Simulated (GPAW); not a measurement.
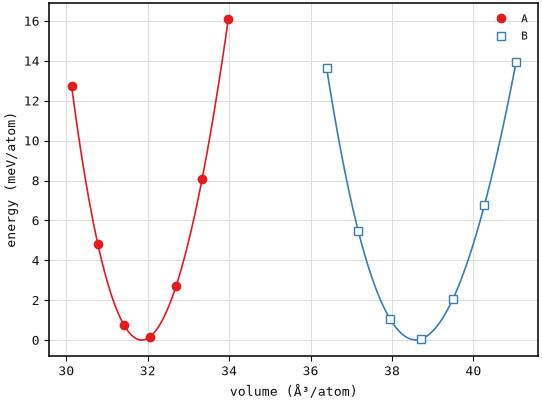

The figure compares two calculations of the energy against volume, each curve from its own zero. The first is for TePb, space group Pm-3m (No. 221).

The cell holds 2 atoms.

Method: PAW DFT in plane waves, on a grid or in atomic orbitals, no spin polarisation; energies at scaled volumes of the given cell, shape and fractions fixed, counted from the fit's minimum, third-order Birch-Murnaghan fit (GPAW 26.7.0). Level: PBE.

k mesh 7×7×7; occupations Fermi–Dirac; smearing width 0.05 eV; potentials GPAW PAW data sets (gpaw data 1.2.1); wave cutoff 600 eV; program settings basis pw.

In the second, Pb is replaced by Ba on all its sites, which gives BaTe in the same structure. The second calculation uses k mesh 6×6×6.

Q: Which of A and B is the second calculation, and what did the change do?

A: B. The equilibrium volume rises from 31.85 to 38.58 Å³/atom (+21 %) and the bulk modulus falls from 40.2 to 31.7 GPa (−21 %).

For TePb, limits of the calculation: spin-orbit coupling left out, heavy elements.

V0 and the bulk modulus come from third-order Birch–Murnaghan fits.

Run times: of two timed runs behind this (PBE equation of state; inputs of 2 atoms), the shorter took 83 s of wall time and the longer 1.7 min, on one thread of Arm Neoverse V1 or Intel Xeon Platinum 8488C (Sapphire Rapids). The hosts were shared with other jobs.
